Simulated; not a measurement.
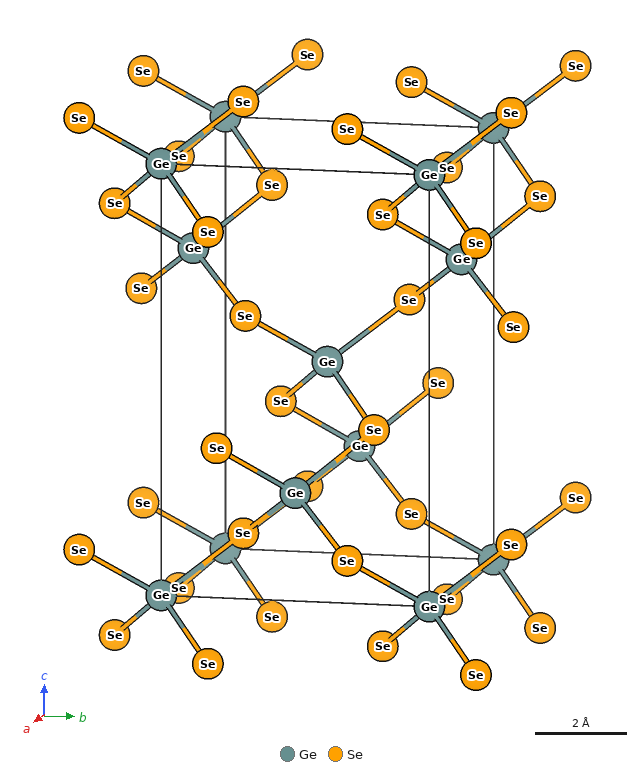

This ball-and-stick model is shown slightly off an axis. Thin lines show the conventional unit cell, with boundary atoms drawn in all their periodic places. Bonded atoms from the next cells complete the picture.

GeSe2, space group I-42d (No. 122), a = 6.07 Å, b = 6.07 Å, c = 9.65 Å, α = 90.00°, β = 90.00°, γ = 90.00°.

Electronic-structure method: unnamed code, DFT PBE, scalar-relativistic, plane waves, PAW. Parameters: a basis cut at 420 eV, k-points about 0.24 Å⁻¹ apart, Gaussian smearing of 0.02 eV, no spin polarisation.

> Classify it as metallic or gapped, with the value.

A semiconductor at this level, with a gap of 1.64 eV on the k-mesh (the true edges may lie between mesh points, so the gap can be somewhat smaller).

Provenance: a structure as deposited in the Crystallography Open Database. It is drawn as it came out of a relaxation with DFT PBE, scalar-relativistic, plane waves, PAW.

Timing: a run of the PBE cell relaxation behind this (6 atoms in its input) needed 20 s (wall time) on 4 threads of Arm Neoverse V1, with a peak memory of 0.67 GiB. The host was shared, and the program was a development build.
